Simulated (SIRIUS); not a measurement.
**Energy of MgBr2 along an even scaling of the cell**

System: MgBr2 (P-3m1, 3 atoms in the cell).
Method: Kohn-Sham DFT of a periodic cell, PBEsol, dojo-sr-pbesol-0.4.1-standard, no spin polarisation (SIRIUS 7.12.0).

The 7 runs differ only in the geometry, by an even scaling of the cell at fixed fractional positions. The structure derives from an entry of the Crystallography Open Database.

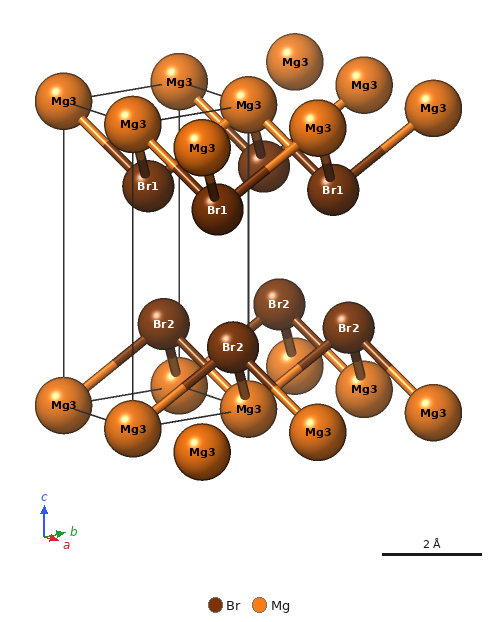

Figure 1. The structure of run 4 (ball-and-stick view of the cell of the calculation, repeated 2 × 2 × 1, seen slightly off an axis; atoms are numbered from 1 in the order of the input). An atom can appear more than once, as a periodic image.

### Input of run 4
```
{
  "control": {
    "processing_unit": "cpu",
    "verbosity": 2,
    "num_bands_to_print": 20,
    "print_forces": true,
    "print_stress": true
  },
  "parameters": {
    "electronic_structure_method": "pseudopotential",
    "xc_functionals": ["XC_GGA_X_PBE_SOL", "XC_GGA_C_PBE_SOL"],
    "gk_cutoff": 9.2,
    "pw_cutoff": 18.4,
    "ngridk": [8, 8, 5],
    "shiftk": [0, 0, 0],
    "smearing": "fermi_dirac",
    "smearing_width": 0.0018374661,
    "num_bands": 20,
    "num_mag_dims": 0,
    "num_dft_iter": 100,
    "energy_tol": 1e-08,
    "density_tol": 1e-06
  },
  "iterative_solver": {
    "type": "davidson",
    "min_tolerance": 1e-10
  },
  "mixer": {
    "type": "anderson",
    "beta": 0.7,
    "max_history": 8
  },
  "settings": {
    "tol_ne": 1e-10,
    "pseudo_grid_cutoff": 6.5
  },
  "unit_cell": {
    "lattice_vectors": [
      [7.199856534824, 0.0, 0.0],
      [-3.599928267412, 6.235258662726, 0.0],
      [0.0, 0.0, 11.829685540157]
    ],
    "atom_coordinate_units": "lattice",
    "atom_types": ["Br", "Mg"],
    "atom_files": {
      "Br": "Br.json",
      "Mg": "Mg.json"
    },
    "atoms": {
      "Br": [
        [0.6666666667, 0.3333333333, 0.75],
        [0.3333333333, 0.6666666667, 0.25]
      ],
      "Mg": [
        [0.0, 0.0, 0.0]
      ]
    }
  }
}
```

Command:
```bash
upf_to_json Br.upf
upf_to_json Mg.upf
OMP_NUM_THREADS=4 sirius.scf --input=sirius.json --output=out.json --task=0
```

Lattice vectors (Å) and fractional positions of run 4:
```
   3.810000    0.000000    0.000000
  -1.905000    3.299557    0.000000
   0.000000    0.000000    6.260000
Br  0.666667  0.333333  0.750000
Br  0.333333  0.666667  0.250000
Mg  0.000000  0.000000  0.000000
```

Run 5 differs from it as follows:
```diff
-      [7.199856534824, 0.0, 0.0],
-      [-3.599928267412, 6.235258662726, 0.0],
-      [0.0, 0.0, 11.829685540157]
+      [7.247539093483, 0.0, 0.0],
+      [-3.623769546742, 6.276552969906, 0.0],
+      [0.0, 0.0, 11.90803011159]
```

### Results, with one run withheld

| run | volume per atom (Å³) | free energy per atom, from the lowest run given (meV) | pressure (GPa) | gap on the mesh (eV) |
| --- | --- | --- | --- | --- |
| 1 | 24.658 | 4.93 | 1.70 | 4.38 |
| 2 | 25.183 | 0.95 | 0.73 | 4.29 |
| 3 | 25.707 | 0.00 | −0.14 | 4.20 |
| 4 | 26.232 | 1.75 | −0.92 | 4.12 |
| 5 | 26.757 | ? | ? | ? |
| 6 | 27.281 | 12.27 | −2.25 | 3.96 |
| 7 | 27.806 | 20.56 | −2.81 | 3.89 |

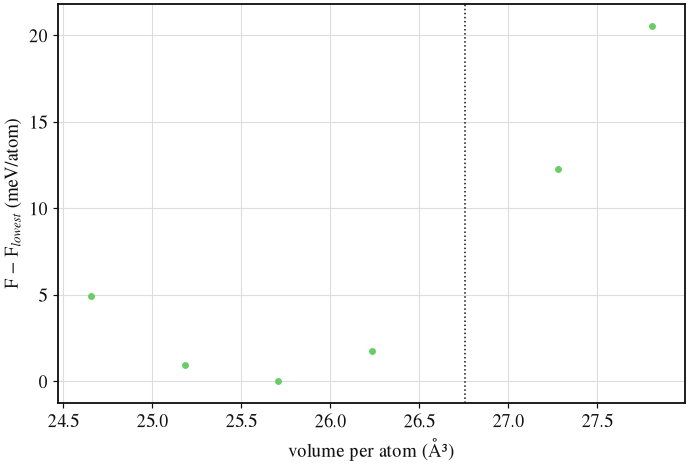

Figure 2. Free energy per atom of the runs given; the dotted line marks run 5.

Fit the runs given and predict run 5.

A cubic polynomial in V^(−2/3) (the Birch–Murnaghan form), fitted to the 6 runs given, misses them by under 0.01 meV per atom. With x = V^(−2/3) − 0.11363 Å⁻², it reads F = 1.1053 − 1593.7 x + 5.5358e+05 x² + 1.0245e+06 x³ (meV per atom). At run 5 it gives 5.93 meV per atom, and the run itself gives 5.92. The slope of the fit gives a pressure −dF/dV of −1.62 GPa there, and the run prints −1.62 GPa. The fit has its minimum at 25.621 Å³ per atom, where V d²F/dV² gives 41.1 GPa. Cell shape and fractional positions are held, so this is the stiffness under even scaling; the relaxed bulk modulus wasn't computed and can be far lower in a crystal of layers, chains or molecules like this one. The gap on the mesh goes, without turning, from 4.38 eV in run 1 to 3.89 eV in run 7; run 5 has 4.04 eV. These are gaps of this functional on this mesh, which can miss the band edges; they aren't the measured gap.

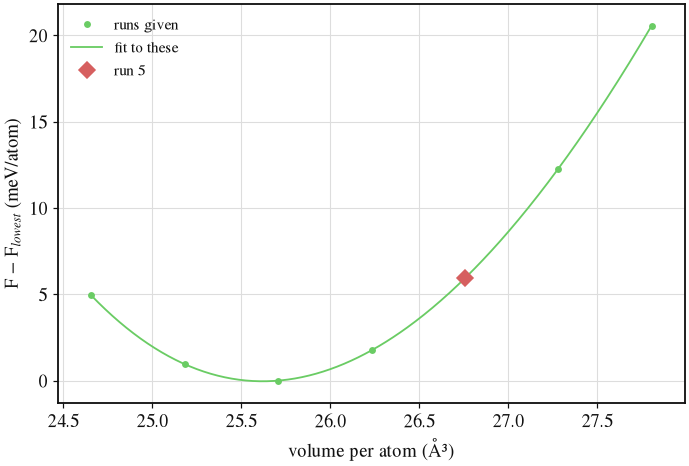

Figure 3. The fit and the withheld run.

### Some lines of the output (run 5)
```
[...]
[find] band gap (eV)                  :       4.03535170
[find] Efermi                         :       0.20265768
[find] Total energy                   :     -90.90175472 (Ha),    -181.80350943 (Ry)
[find] Free energy (E-TS)             :     -90.90175472 (Ha),    -181.80350943 (Ry)
[find] band gap (eV)                  :       4.03564205
[find] Efermi                         :       0.20265327
[find] Total energy                   :     -90.90175472 (Ha),    -181.80350944 (Ry)
[find] Free energy (E-TS)             :     -90.90175472 (Ha),    -181.80350944 (Ry)
[find] band gap (eV)                  :       4.03561321
[find] Efermi                         :       0.20265127
[find] band gap (eV)                  :       4.03561158
[find] Efermi                         :       0.20264520
[find] band gap (eV)                  :       4.03561412
[find] Efermi                         :       0.20264510
```

Run times: 7 timed runs behind this (PBEsol single point; inputs of 3 atoms) needed 35 to 47 s of wall time each (median 37 s), on 4 threads of AMD EPYC 7R43 (Zen 3). The hosts were shared, so the times are rough.
